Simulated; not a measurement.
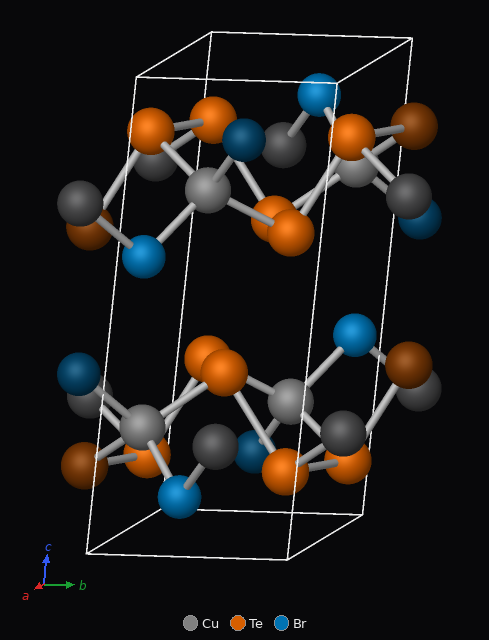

This ball-and-stick model is shown slightly off an axis. One conventional unit cell is framed, with atoms on its boundary repeated. Neighbours across the faces are drawn wherever a bond reaches them, in fainter colours.

CuTe₂Br, space group P2_1/c (No. 14), a = 8.353 Å, b = 5.018 Å, c = 12.306 Å, α = 90.00°, β = 116.74°, γ = 90.00°. Its origin is a structure listed in the Materials Project. Earlier steps of the study may have refined or changed the cell and positions. A calculation with the program used it as input.

This one geometry was computed with an electronic-structure code (DFT, plane waves, PAW) at five levels of theory: PBE with spin-orbit coupling, PBE0, r2SCAN, PBE and HSE06.

### How does the band gap change with the level of theory?

PBE with spin-orbit coupling: a gap of 0.57 eV, indirect; PBE: a gap of 0.59 eV, indirect; r2SCAN: a gap of 0.71 eV, indirect; HSE06: a gap of 1.29 eV, indirect; PBE0: a gap of 1.95 eV, indirect.

### Collect the results in a table.

| level | cutoff (eV) | k-mesh of the run's cell | gap (eV) | pressure (GPa) |
| --- | --- | --- | --- | --- |
| PBE with spin-orbit coupling | 420 | 4×6×2 | 0.57 | 2.2 |
| PBE0 | 420 | 2×4×2 | 1.95 | 0.8 |
| r2SCAN | 500 | 4×6×2 | 0.71 | 0.9 |
| PBE | 420 | 4×6×2 | 0.59 | 2.1 |
| HSE06 | 420 | 2×4×2 | 1.29 | 0.9 |

Gaps are taken on the k-mesh, the band path or extra points of each run.

Run times: 5 timed runs behind this (inputs of 16 atoms) took 9.8 s to 3.8 min of wall time each (median 27 s), on one NVIDIA H100 GPU, with 2 threads of AMD EPYC 7R13 (Zen 3). For example: r2SCAN single point, 9.8 s; PBE band structure, 27 s; HSE06 single point, 2.7 min; PBE0 single point, 3.8 min. The times give a sense of scale, and aren't a controlled comparison. The hosts were shared, and the program was a development build.
